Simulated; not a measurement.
Run report: GeS$_{2}$, geometry relaxation (part 1 of 3)

- system: GeS$_{2}$ (Fdd2, 18 atoms in the cell)
- method: DFT, PBE, plane-wave PAW, default files, scalar-relativistic, frozen cores, no spin polarisation

Its volume is 1.02 times that of the source entry. It belongs to a series of runs on one base structure; here: volume scaled by 1.02, ions relaxed.

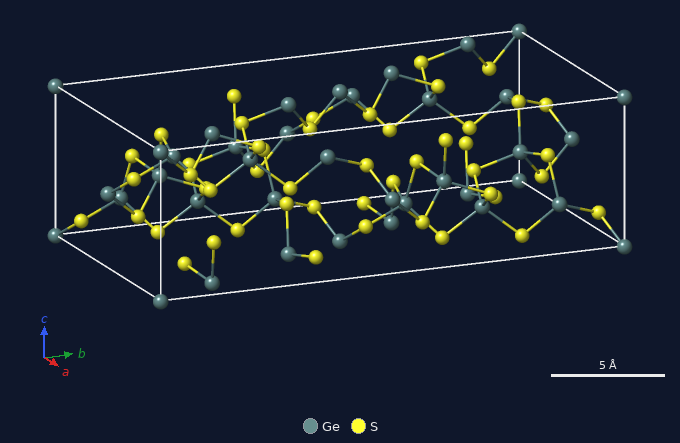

Figure 1. The starting structure (ball-and-stick view of the cell 4 times as large as that of the calculation, set on its symmetry axes, seen slightly off an axis). Near neighbours in the crystal (not all of them lie inside the picture): Ge has 4 S at 2.24 to 2.26 Å; S has 2 Ge at 2.24 to 2.26 Å.

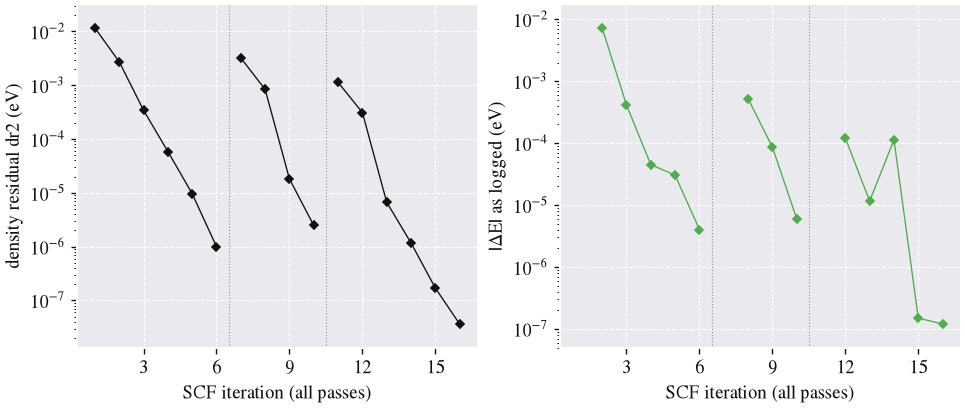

Figure 2. Convergence of the self-consistent field: density residual dr2 and size of the energy change against the SCF iteration. The dotted lines part the SCF passes of the relaxation: geometry steps, rejected trials and re-solves on a re-selected basis. The passes take 6, 4 and 6 iterations.

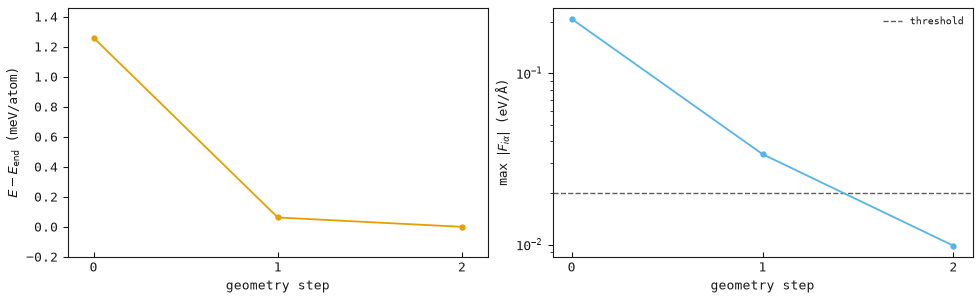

Figure 3. Progress of the relaxation, step by step (the first geometry is step 0 here and step 1 in the log).

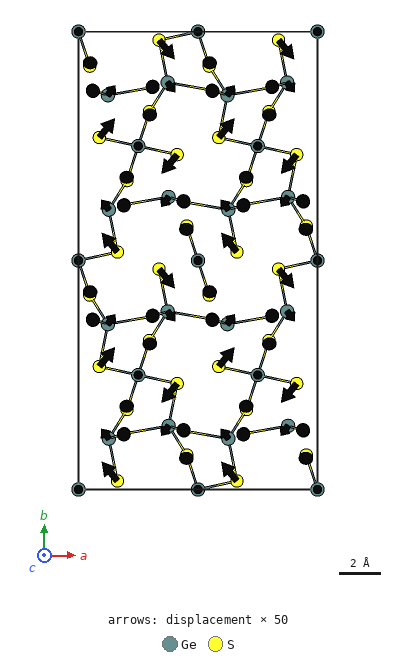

Figure 4. The starting structure with the displacements as black arrows, magnified 50 times (ball-and-stick view of the cell 4 times as large as that of the calculation, set on its symmetry axes, along the c axis). The largest moves, 0.025 Å, are those of S11, S12, S13 and S14. By element the largest moves are S 0.025 Å, Ge 0.013 Å. The cell doesn't change. Among the contacts that change: Ge1–S11 2.260 → 2.248 Å, Ge3–S13 2.242 → 2.230 Å, Ge3–S15 2.249 → 2.238 Å. The space group stays Fdd2 (No. 43). After 2 geometry steps the energy has fallen by 1.3 meV per atom. Largest force component: 0.21 eV/Å at the start, 0.0098 eV/Å at the end. (Atoms are counted from 1 in the order of the input.)

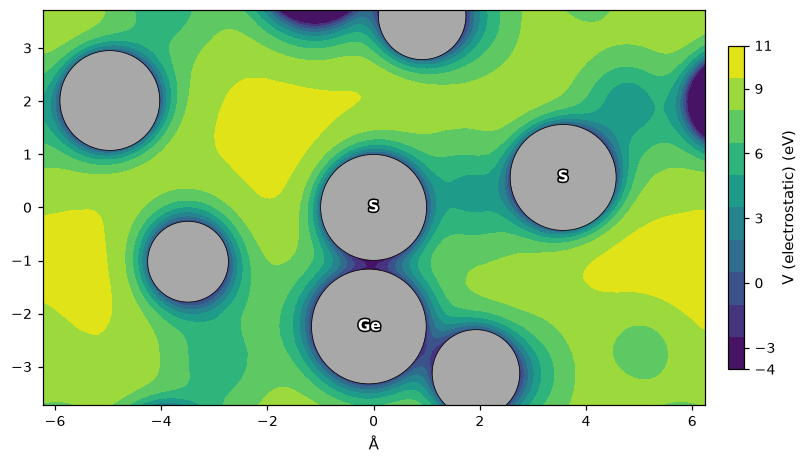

Figure 5. Electrostatic potential (local pseudopotential plus Hartree) felt by an electron on the (010) plane of the calculation cell. Grey discs, where drawn, cover atomic cores. The section cuts through Ge and S sites. Outside the cores the potential energy rises away from the atoms and is highest about 2.3 Å from the nearest atoms; outside the discs it spans about 13 eV, and its zero is arbitrary. The fields are those of the smooth PAW valence density.

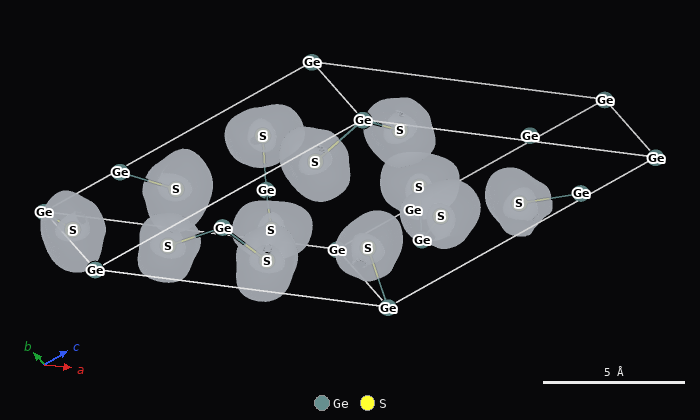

Figure 6. Isosurface of the electron localisation function at 0.7 (grey), seen at an oblique angle. Only the valence region is drawn (cores and ρ < 0.01 e/Å³ removed). Sticks mark near contacts. The outline is the calculation cell. Along the contacts the grid gives the following. Ge–S (2.23 Å): the ELF is about 0.75 at the midpoint.

These pictures come from the run below.

### Input file
```yaml
crystal:
  lattice:
    - [0.0, 11.2439756658, 3.4527158938]
    - [5.8686103967, 0.0, 3.4527158938]
    - [5.8686103967, 11.2439756658, 0.0]
  atoms:
    - { symbol: Ge, position: [0.005960551, 0.005960551, -0.005960551] }
    - { symbol: Ge, position: [0.255960551, 0.255960551, 0.244039449] }
    - { symbol: Ge, position: [0.0033322975, 0.9715588285, 0.2744803579] }
    - { symbol: Ge, position: [0.9715588285, 0.0033322975, 0.7506285161] }
    - { symbol: Ge, position: [0.4993714839, 0.9755196421, 0.2784411715] }
    - { symbol: Ge, position: [0.9755196421, 0.4993714839, 0.2466677025] }
    - { symbol: S, position: [0.2348458715, 0.1780730733, 0.9159362296] }
    - { symbol: S, position: [0.1780730733, 0.2348458715, 0.6711448255] }
    - { symbol: S, position: [0.5788551745, 0.3340637704, 0.0719269267] }
    - { symbol: S, position: [0.3340637704, 0.5788551745, 0.0151541285] }
    - { symbol: S, position: [0.6608002626, 1.0239388255, 0.3019273646] }
    - { symbol: S, position: [1.0239388255, 0.6608002626, 0.0133335473] }
    - { symbol: S, position: [0.2366664527, 0.9480726354, 0.2260611745] }
    - { symbol: S, position: [0.9480726354, 0.2366664527, 0.5891997374] }
    - { symbol: S, position: [0.7522927939, 0.6131974962, 0.5040241029] }
    - { symbol: S, position: [0.6131974962, 0.7522927939, 0.130485607] }
    - { symbol: S, position: [0.119514393, 0.7459758971, 0.6368025038] }
    - { symbol: S, position: [0.7459758971, 0.119514393, 0.4977072061] }
kpoints:
  mp_grid: { grid: [6, 6, 6] }
scf:
  occupations: { method: fermi_dirac, width: 0.02 }
hamiltonian:
  xc: pbe
  pseudopotentials: { kind: paw, frozen_core: stored }
output:
  forces: true
  stress: true
  populations: true
  efg: { quadrupole_moments_barn: { Ge: -0.196, S: -0.0694 } }
  write_density: true
  write_potential: true
  elf: true
  volumetric_format: npy
relax:
  f_tol: 0.02
  max_steps: 60
```

Run as:
```bash
dft run input.yaml --threads 4 --pin off --max-ram 8192MiB --backend cpu --events-out ev --progress --plain --runs-dir out
```

### What the program printed
```
Warning: output.stress: scf.convergence.dr2_threshold = 1e-7 eV (the SCF's general default) is looser than the 1.8e-9 eV advised for a printed stress (1e-10 eV for each atom of the cell: 18). What an SCF threshold leaves in a stress goes as its square root, and in the free energy as the threshold itself, and one threshold admits the most on a small cell: of the crystals measured, under no hybrid functional and no lock of the moments, on runs that ended without the residual-converged pass, on stresses that held no estimate of that error, the worst erred by over 100 MPa in a component at 1e-7 eV an atom and by under 5 at 1e-10. Every solve of this run answers to scf.convergence.dr2_threshold, and the tensor of one is reported: a single SCF on the reported geometry and on this run's grids (its basis.xc_grid and basis.ecutrho_ratio typed), with scf.convergence.dr2_threshold at 1.8e-9 eV or tighter, prints it and tightens no other solve. Else set scf.convergence.dr2_threshold to 1.8e-9 eV or tighter. The threshold is an SCF's pass mark: one that does not reach it within its budget of iterations ends unconverged, or closes short of it on a stop that the run arms, and scf.convergence.dr2_threshold's page says what that costs each kind of run
Engine: dft, x86_64-unknown-linux-gnu
Pseudopotentials: kind: paw
Pseudopotential: Ge, paw, valence charge 14, recommended cutoff 420 eV (normal), Ge.paw
Pseudopotential: S, paw, valence charge 6, recommended cutoff 420 eV (normal), S.paw
Functional definition: PBE
  parameter kappa = 0.804
  parameter beta = 0.06672455060314922
  exchange = pbe_x(kappa = kappa, mu = beta*pi^2/3)
  correlation = pbe_c(beta = beta)
Crystal: 18 atoms, lattice volume = 455.665 Å³
Basis set: ecut = 420 eV, 8905 PW (Γ), exchange–correlation on 160×96×180 points (8 copies of the dense FFT grid, shifted against one another)
Bands: 96, of which v1, the nominal top of the filled ones, is band 78 counted from 1 (77 counted from 0)
Symmetry: 4 space group operations
Space group: Fdd2 (ITA 43), of the structure as read, at distance tolerance 7.7e-5 Å
k-points: 46 of 216 (time reversal used)
Non-local potential: Ge, projectors of the file, l = 0: 2, l = 1: 2, l = 2: 3, l = 3: 1
Non-local potential: S, projectors of the file, l = 0: 2, l = 1: 2, l = 2: 2
PAW form: soft (Blöchl's): semilocal exchange-correlation on the pseudo side does not see the compensation charge
PAW one-centre angular grid: Ge, 590 points (default); XC on 64 Gauss nodes
PAW one-centre angular grid: S, 110 points (default); XC on 64 Gauss nodes
Initial density: superposition of atomic densities (neutral atoms: chi_scale 0, normalization atom), corrected by the library's trained network
Initial wavefunctions: pseudopotential atomic-orbital guess
Functional: x = pbe(κ = 0.804, μ = 0.2195149727645171), c = pbe(β = 0.06672455060314922)
SCF iter   1: F=—  HF=-36600.353098 eV  |F-HF|=—  |Δ(HF+E_count)|=         —  Δρ=1.55e-3  dr2=1.16e-2  ethr=1.77e-3  ⟨swp⟩=6.0  Hψ=17471  notcnv=0  defer=14
preconditioner: auto → Resta (q_TF=auto, 2.282 Å⁻¹)  ε∞=4.2  [insulator: Δε(μ)=2.194 eV  Ē_g=9.492 eV  σ=0.020 eV  W_gap=1.00  n_scr=98 (ndim 8)  ℏωp=17.0 eV  f_vac=0.116  D(μ)=0.00/eV (n_scr^D=0)  ε∞_Penn≈4.2]
SCF iter   2: F=—  HF=-36600.345876 eV  |F-HF|=—  |Δ(HF+E_count)|=   7.22e-3  Δρ=8.62e-4  dr2=2.73e-3  ethr=7.44e-6  ⟨swp⟩=2.0  Hψ=8968  notcnv=0  defer=455
SCF iter   3: F=—  HF=-36600.346290 eV  |F-HF|=—  |Δ(HF+E_count)|=   4.14e-4  Δρ=2.98e-4  dr2=3.43e-4  ethr=1.75e-6  ⟨swp⟩=2.0  Hψ=7452  notcnv=0  defer=455
SCF iter   4: F=—  HF=-36600.346245 eV  |F-HF|=—  |Δ(HF+E_count)|=   4.50e-5  Δρ=1.19e-4  dr2=5.86e-5  ethr=2.20e-7  ⟨swp⟩=2.0  Hψ=7452  notcnv=0  defer=455
SCF iter   5: F=—  HF=-36600.346275 eV  |F-HF|=—  |Δ(HF+E_count)|=   3.04e-5  Δρ=4.95e-5  dr2=9.64e-6  ethr=3.75e-8  ⟨swp⟩=2.0  Hψ=7452  notcnv=0  defer=455
SCF iter   6: F=-36600.346271 eV  HF=-36600.346271 eV  |F-HF|=4.91e-8  |Δ(HF+E_count)|=   4.03e-6  Δρ=1.45e-5  dr2=9.97e-7  ethr=6.18e-9  ⟨swp⟩=9.0  Hψ=35532  notcnv=0
SCF 1 converged in 6 iterations: F = -36600.346271 eV  dr2 = 9.97e-7
  greatest PAW one-centre occupation: 0.998 electrons in one spin orbital (limit 2), on the Ge atom at site 3 (counted from 0), in its partial waves of l = 2
relax step   1: F+E_penalty+E_count = -36600.34627123 eV  Δ(F+E_penalty+E_count) = +0.000e0 eV  max|allowed force component| = 2.075e-1 eV/Å  Δτ_max = 0.0000 Å  (6 SCF iters, dr2 threshold 1.00e-5 eV, accepted)
Initial density: handed on by an earlier stage of this run
Initial wavefunctions: those handed on with the density
iter 1 solved again at ethr=1.70e-6 eV; its pass at ethr=3.10e-3 eV (dr2=2.66e-3 eV) is discarded
SCF iter   1: F=—  HF=-36600.368433 eV  |F-HF|=—  |Δ(HF+E_count)|=         —  Δρ=1.02e-3  dr2=3.22e-3  ethr=1.70e-6  ⟨swp⟩=2.3  Hψ=13191  notcnv=0  defer=554
preconditioner: auto → Resta (q_TF=auto, 2.282 Å⁻¹)  ε∞=4.2  [insulator: Δε(μ)=2.272 eV  Ē_g=9.562 eV  σ=0.020 eV  W_gap=1.00  n_scr=98 (ndim 8)  ℏωp=17.0 eV  f_vac=0.118  D(μ)=0.00/eV (n_scr^D=0)  ε∞_Penn≈4.2]
SCF iter   2: F=—  HF=-36600.367908 eV  |F-HF|=—  |Δ(HF+E_count)|=   5.25e-4  Δρ=5.37e-4  dr2=8.36e-4  ethr=1.70e-6  ⟨swp⟩=2.8  Hψ=6136  notcnv=0  defer=554
SCF iter   3: F=—  HF=-36600.367822 eV  |F-HF|=—  |Δ(HF+E_count)|=   8.61e-5  Δρ=6.32e-5  dr2=1.81e-5  ethr=5.36e-7  ⟨swp⟩=2.3  Hψ=6016  notcnv=0  defer=554
SCF iter   4: F=-36600.367826 eV  HF=-36600.367828 eV  |F-HF|=1.86e-6  |Δ(HF+E_count)|=   6.04e-6  Δρ=2.12e-5  dr2=2.47e-6  ethr=1.72e-9  ⟨swp⟩=9.0  Hψ=37132  notcnv=0
SCF 2 converged in 4 iterations: F = -36600.367826 eV  dr2 = 2.47e-6
relax step   2: F+E_penalty+E_count = -36600.36782599 eV  Δ(F+E_penalty+E_count) = -2.155e-2 eV  max|allowed force component| = 3.367e-2 eV/Å  Δτ_max = 0.0162 Å  (4 SCF iters, dr2 threshold 2.69e-6 eV, accepted)
SCF iter   1: F=—  HF=-36600.369193 eV  |F-HF|=—  |Δ(HF+E_count)|=         —  Δρ=7.85e-4  dr2=1.13e-3  ethr=6.59e-6  ⟨swp⟩=3.1  Hψ=8246  notcnv=0  defer=554
preconditioner: auto → Resta (q_TF=auto, 2.282 Å⁻¹)  ε∞=4.2  [insulator: Δε(μ)=2.286 eV  Ē_g=9.576 eV  σ=0.020 eV  W_gap=1.00  n_scr=98 (ndim 8)  ℏωp=17.0 eV  f_vac=0.118  D(μ)=0.00/eV (n_scr^D=0)  ε∞_Penn≈4.2]
SCF iter   2: F=—  HF=-36600.369072 eV  |F-HF|=—  |Δ(HF+E_count)|=   1.21e-4  Δρ=4.04e-4  dr2=3.11e-4  ethr=7.23e-7  ⟨swp⟩=1.0  Hψ=5106  notcnv=0  defer=554
SCF iter   3: F=—  HF=-36600.369061 eV  |F-HF|=—  |Δ(HF+E_count)|=   1.16e-5  Δρ=3.64e-5  dr2=6.66e-6  ethr=2.00e-7  ⟨swp⟩=2.4  Hψ=7462  notcnv=0  defer=554
SCF iter   4: F=—  HF=-36600.368948 eV  |F-HF|=—  |Δ(HF+E_count)|=   1.13e-4  Δρ=1.42e-5  dr2=1.17e-6  ethr=4.27e-9  ⟨swp⟩=2.0  Hψ=7450  notcnv=0  defer=554
SCF iter   5: F=—  HF=-36600.368948 eV  |F-HF|=—  |Δ(HF+E_count)|=   1.50e-7  Δρ=5.17e-6  dr2=1.69e-7  ethr=7.50e-10  ⟨swp⟩=2.0  Hψ=7447  notcnv=0  defer=554
SCF iter   6: F=-36600.368948 eV  HF=-36600.368948 eV  |F-HF|=8.21e-9  |Δ(HF+E_count)|=   1.20e-7  Δρ=2.12e-6  dr2=3.63e-8  ethr=6.41e-11  ⟨swp⟩=8.0  Hψ=25416  notcnv=0
SCF 3 converged in 6 iterations: F = -36600.368948 eV  dr2 = 3.63e-8
  greatest PAW one-centre occupation: 0.998 electrons in one spin orbital (limit 2), on the Ge atom at site 5 (counted from 0), in its partial waves of l = 2
relax step   3: F+E_penalty+E_count = -36600.36894806 eV  Δ(F+E_penalty+E_count) = -1.122e-3 eV  max|allowed force component| = 9.835e-3 eV/Å  Δτ_max = 0.0103 Å  (6 SCF iters, accepted)
NSCF: frozen V_eff on 46 k-points
the band table was solved once a step of the walk had ended and its energy, with any forces and stress, was formed, with the checks that follow a solve (21283 applications of the Hamiltonian). They found nothing against the state; the energy, forces and stress were not computed again (output.eigenvalues in the input reference)
SCF converged after 6 iterations
Free energy (F): -36600.368948 eV
Harris-Foulkes:  -36600.368948 eV  (|F-HF|=8.21e-9)
Internal energy: -36600.368948 eV  (E = F + TS)
E sigma→0 (E₀):  -36600.368948 eV
Fermi energy:    4.670839 eV
--- Per-component energies (eV) ---
  E_band       = -1416.449420
  E_kinetic    = 1939.412998
  E_local      = -21383.706370  (includes V_loc(G=0)·N_el)
  E_nonlocal   = 2870.147501
  E_hartree    = 9271.102558
  E_xc         = -1611.113013
  E_vxc        = -1426.698990  (∫ρ·V_xc dr)
  E_paw        = -19335.700501  (= ΣΔE_a)
  E_vpaw       = -1957.805791  (= ΣTr[D̂ρ^β])
  E_aug_tail   = 0.001669  (compensation charges beyond the density's cutoff)
  E_ewald      = -8350.513789
  E_smearing   = -0.000000  (= −TS)
  E_closure    = 0.000000  (closes the sum)
  Σ components = -36600.368948   (vs F -36600.368948, Δ=0.00e0)
--- Forces (eV/Å), atoms counted from 1 ---
  atom   1  Ge     0.00000000     0.00000000    -0.00403065
  atom   2  Ge     0.00000000     0.00000000    -0.00403065
  atom   3  Ge     0.00743787    -0.00628393     0.00579627
  atom   4  Ge    -0.00743787     0.00628393     0.00579627
  atom   5  Ge    -0.00743787    -0.00628393     0.00579627
  atom   6  Ge     0.00743787     0.00628393     0.00579627
  atom   7  S      0.00883220     0.00427616    -0.00699535
  atom   8  S     -0.00883220    -0.00427616    -0.00699535
  atom   9  S     -0.00883220     0.00427616    -0.00699535
  atom  10  S      0.00883220    -0.00427616    -0.00699535
  atom  11  S      0.00370926     0.00983532     0.00399991
  atom  12  S     -0.00370926    -0.00983532     0.00399991
  atom  13  S     -0.00370926     0.00983532     0.00399991
  atom  14  S      0.00370926    -0.00983532     0.00399991
  atom  15  S     -0.00042780     0.00376284    -0.00080471
  atom  16  S      0.00042780    -0.00376284    -0.00080471
  atom  17  S      0.00042780     0.00376284    -0.00080471
  atom  18  S     -0.00042780    -0.00376284    -0.00080471
  max |Σ_I F_I| component: 7.68e-5 eV/Å
--- Stress (GPa, compression-positive) ---
        1.738945       0.000000       0.000000
        0.000000       1.796484       0.000000
        0.000000       0.000000       1.482703
  P = ⅓ Tr σ = 1.6727 GPa (16.727 kbar)
```

The run behind this (18 atoms in its input) took 49 s (wall time) on 4 threads of AMD EPYC 9R45 (Zen 5), with a peak memory of 2.7 GiB. The host was shared, so the time is rough. The program was a development build.
